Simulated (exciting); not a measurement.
## NbB₂: 7 runs along one coordinate

System: NbB₂ (P6/mmm, 3 atoms in the cell).
Method: Kohn-Sham DFT of a periodic cell, PBE, all-electron LAPW+lo, shipped species files, no spin polarisation (exciting sodium).

The 7 runs differ only in the geometry, by an even scaling of the cell at fixed fractional positions. The structure derives from an entry of the Crystallography Open Database.

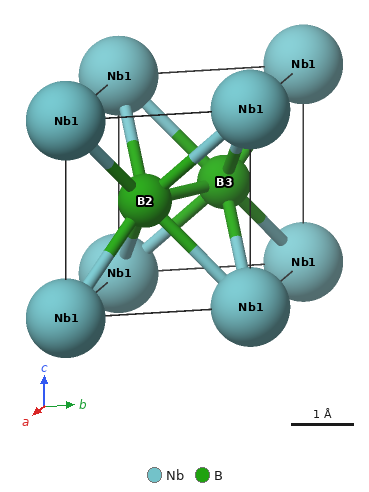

Figure 1. The structure of run 4 (ball-and-stick view of the cell of the calculation, seen slightly off an axis; atoms are numbered from 1 in the order of the input).

## Input of run 4
```
<input>
  <title>NbB2</title>
  <structure speciespath="./" tshift="false">
    <crystal scale="1">
      <basevect>5.831694820595 0.000000000000 0.000000000000</basevect>
      <basevect>-2.915847410298 5.050395861794 0.000000000000</basevect>
      <basevect>0.000000000000 0.000000000000 6.247434568013</basevect>
    </crystal>
    <species speciesfile="Nb.xml" rmt="2.29">
      <atom coord="0.000000000000 0.000000000000 0.000000000000"/>
    </species>
    <species speciesfile="B.xml" rmt="1.45">
      <atom coord="0.666666666700 0.333333333300 0.500000000000"/>
      <atom coord="0.333333333300 0.666666666700 0.500000000000"/>
    </species>
  </structure>
  <groundstate do="fromscratch" ngridk="10 10 8" rgkmax="6.5" gmaxvr="14" lmaxapw="10" lmaxmat="10" lmaxvr="8" xctype="GGA_PBE" stype="Fermi Dirac" swidth="0.00183747" nempty="16" ValenceRelativity="iora*" epsengy="1e-06" epspot="1e-06" maxscl="80" tforce="true" outputlevel="normal"/>
</input>
```

Command:
```bash
OMP_NUM_THREADS=1 exciting_smp
```

Run 2 has the same physical settings and fractional positions; its lattice vectors (Å) are:
```
   3.044292    0.000000    0.000000
  -1.522146    2.636434    0.000000
   0.000000    0.000000    3.261319
```

## Results, with one run withheld

```csv
run,volume per atom (Å³),"free energy per atom, from the lowest run given (meV)"
1,8.543,61.52
2,8.725,?
3,8.907,15.00
4,9.089,3.93
5,9.271,0.00
6,9.452,2.50
7,9.634,10.87
```

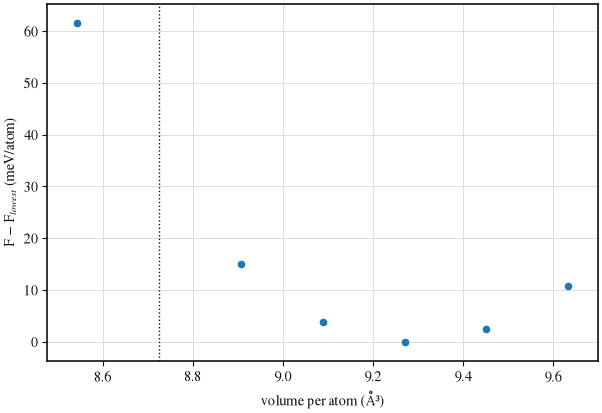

Figure 2. Free energy per atom of the runs given; the dotted line marks run 2.

What should run 2 give?

A cubic polynomial in V^(−2/3) (the Birch–Murnaghan form), fitted to the 6 runs given, misses them by under 0.01 meV per atom. With x = V^(−2/3) − 0.22880 Å⁻², it reads F = 2.2243 + 1816.7 x + 3.6601e+05 x² − 40659 x³ (meV per atom). At run 2 it gives 33.92 meV per atom, and the run itself gives 33.99. The fit has its minimum at 9.288 Å³ per atom, where V d²F/dV² gives 288 GPa. Cell shape and fractional positions are held, so this is the stiffness under even scaling; the relaxed bulk modulus wasn't computed.

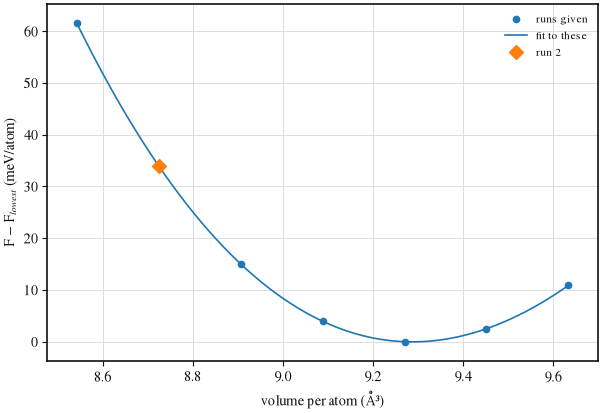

Figure 3. The fit and the withheld run.

## Some lines of the output (run 2)
```
[...]
 Total energy                               :     -3870.24960429
 Fermi energy                               :         0.56714641
 DOS at Fermi energy (states/Ha/cell)       :        33.34637029
 Absolute change in total energy   (target) :  0.576375E-05  ( 0.100000E-05)
 Total energy                               :     -3870.24960246
 DOS at Fermi energy (states/Ha/cell)       :        33.34641601
 Absolute change in total energy   (target) :  0.182628E-05  ( 0.100000E-05)
 Total energy                               :     -3870.24960270
 DOS at Fermi energy (states/Ha/cell)       :        33.34641421
 Absolute change in total energy   (target) :  0.241715E-06  ( 0.100000E-05)
 Total energy                               :     -3870.24960279
 DOS at Fermi energy (states/Ha/cell)       :        33.34641626
 Absolute change in total energy   (target) :  0.843811E-07  ( 0.100000E-05)
 DOS at Fermi energy (states/Ha/cell)       :        33.34641311
```

Wall time of the runs with 3 atoms in the input: PBE equation of state (6 runs), 4.1 to 5.5 min each; PBE single point, 5.4 min. They ran on one thread of Intel Xeon Platinum 8375C (Ice Lake). Each time covers all that its run computed. The hosts were shared, so the times are rough.
